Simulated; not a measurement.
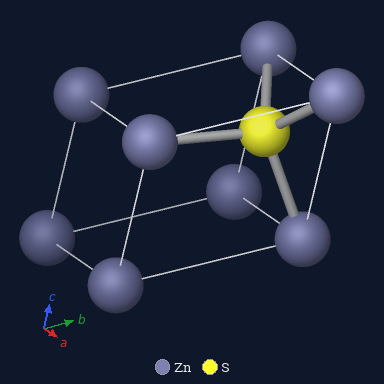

System: ZnS, space group F-43m (No. 216). The picture shows the cell.

Structure:
```yaml
crystal:
  lattice:
    - [0.00000, 2.70465, 2.70465]
    - [2.70465, 0.00000, 2.70465]
    - [2.70465, 2.70465, 0.00000]
  atoms:
    - { symbol: Zn, position: [0.00000, 0.00000, 0.00000] }
    - { symbol: S, position: [0.75000, 0.75000, 0.75000] }
```

Calculation: all atoms of one element of a crystal moved along a line, all else fixed, by plane-wave density functional theory with PAW datasets, free energies less that of the undisturbed cell; scalar-relativistic. Level: LDA, no spin polarisation.

| setting | value |
| --- | --- |
| wave cutoff | 420 eV |
| k mesh | 10×10×10 |
| occupations | Gaussian |
| smearing width | 0.05 eV |
| k shift | (0, 0, 0) (mesh steps) |
| start | as given |
| moved element | S |
| direction | (0, −0.7071, −0.7071) (Cartesian unit vector) |

The points at displacement −0.075, −0.025, 0.05 and 0.1 follow from computed ones by symmetry.

Describe the result: the energy change and force along the direction (sum over moved atoms) against displacement. The displacement takes the values −0.1000, −0.0750, −0.0500, −0.0250, 0.0000, 0.0250, 0.0500, 0.0625, 0.0750, 0.0875, 0.1000 Å.

The energy rises on both sides of the starting structure, which is therefore a minimum along this path. The energy change is 0.0270 eV/cell at displacement −0.1000 Å and 0.0270 eV/cell at 0.1000 Å; the lowest computed point is at displacement 0.0000 Å (0.0000 eV/cell). The force along the direction (sum over moved atoms) falls from 0.54 eV/Å at displacement −0.1000 Å to −0.54 eV/Å at 0.1000 Å, and changes sign near 0.000 Å. The harmonic force constant k (E = k x²/2 near the start) is 5.35 eV/Å².

| displacement (Å) | energy change (eV/cell) | force along the direction (sum over moved atoms) (eV/Å) |
| --- | --- | --- |
| −0.1000 | 0.0270 | 0.54 |
| −0.0750 | 0.0151 | 0.41 |
| −0.0500 | 0.0067 | 0.27 |
| −0.0250 | 0.0017 | 0.13 |
| 0.0000 | 0.0000 | 0.00 |
| 0.0250 | 0.0017 | −0.13 |
| 0.0500 | 0.0067 | −0.27 |
| 0.0625 | 0.0105 | −0.34 |
| 0.0750 | 0.0151 | −0.41 |
| 0.0875 | 0.0206 | −0.47 |
| 0.1000 | 0.0270 | −0.54 |

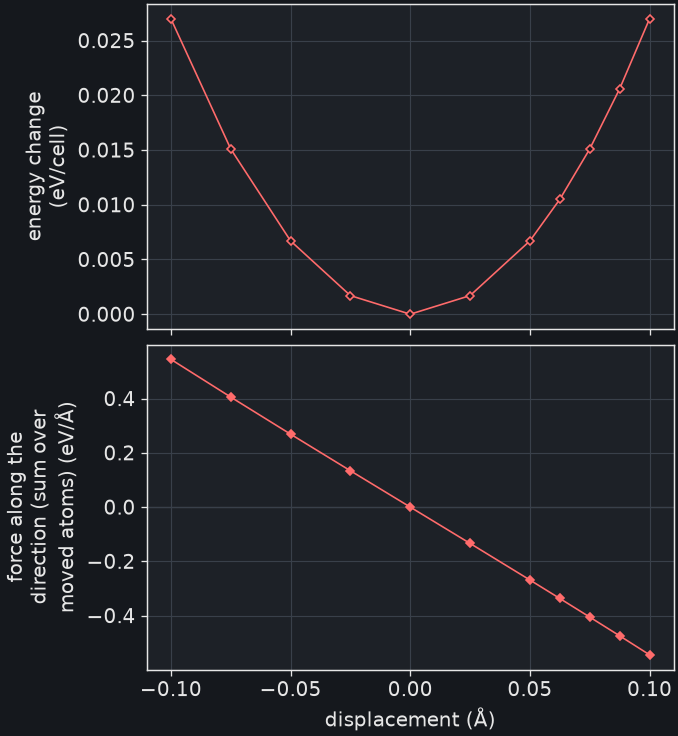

Limits of the calculation: reference crystal is not relaxed.

Run times: 6 of the runs behind this (LDA single point; inputs of 2 atoms) took 1.9 to 10 s of wall time each (median 10 s), on one thread (processor not recorded). The program was a development build.
